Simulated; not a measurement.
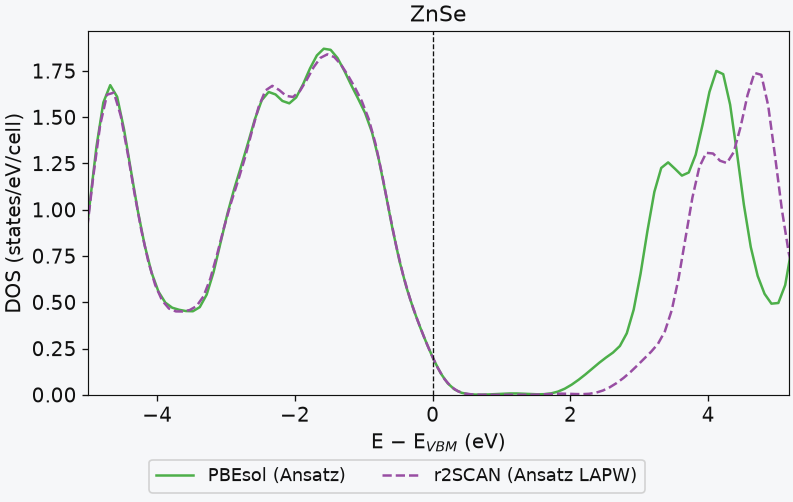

Total densities of states of zincblende ZnSe, space group F-43m, 2 atoms in the primitive cell (cubic a = 5.668 Å), by two methods on the same cell. The DOS curves are built from the levels of the k mesh with Gaussians 0.55 eV wide, which also blur the band edges; ripples of that width can come from the mesh. Each is counted from its own valence-band top.

**What changes from one method to the other?**

PBEsol gives a gap of 1.17 eV and r2SCAN (LAPW) gives a gap of 1.87 eV.

Settings. PBEsol: built-in PAW, no spin polarisation, no spin-orbit coupling, 8×8×8 k mesh, 420 eV cutoff, Fermi-Dirac smearing of 0.05 eV. r2SCAN (LAPW): all-electron LAPW, no spin polarisation, no spin-orbit coupling, 8×8×8 k mesh, Fermi-Dirac smearing of 0.05 eV.

Gaps are the smallest over all k points computed. The two runs differ in basis as well. Spin-orbit coupling is left out, which matters for Se. LDA, GGA and most meta-GGA functionals understate gaps. PBEsol: the PAW data sets were made with another functional.

Wall times with 2 atoms in the input: PBEsol band structure, 5.9 s on 2 threads of Intel Xeon at 2.7 GHz; r2SCAN band structure, 27 s on one thread of Arm Neoverse V1. The times give a sense of scale, and aren't a controlled comparison. The hosts were shared, and the program was a development build.
